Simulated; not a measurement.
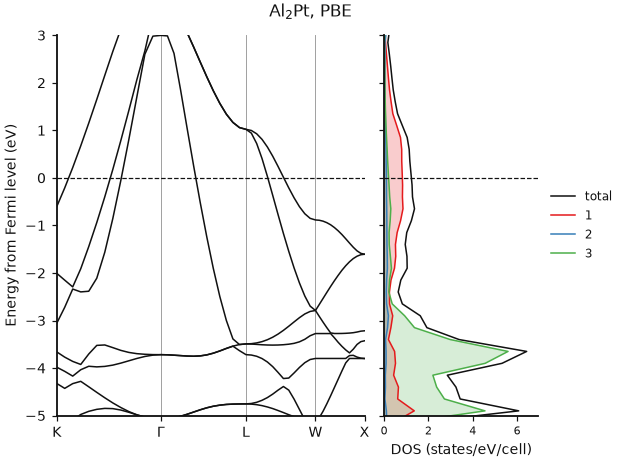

Band structure and density of states. Energies are counted from the Fermi level. The partial curves are projected on Löwdin-orthogonalised atomic shells.

The material is Al₂Pt, space group Fm-3m, 3 atoms in the cell; a = 4.17 Å, b = 4.17 Å, c = 4.17 Å, α = 60.00°, β = 60.00°, γ = 60.00°.

Method: DFT with PBE, PAW plane waves, no spin polarisation, 10×10×10 k mesh, Fermi-Dirac smearing of 0.1 eV.

Question: The numbered curves are projections. Which is which? The candidates: Al 3p, Al 3s, Pt 5d.

Answer: 1 is Al 3p; 2 is Al 3s; 3 is Pt 5d.

Question: Metal, semiconductor or insulator?

Answer: A metal: 3 bands cross the Fermi level along this path.

Spin-orbit coupling is left out, which matters for Pt.

The run behind this (3 atoms in its input) took 19 s on one thread (processor not recorded). The program was a development build.
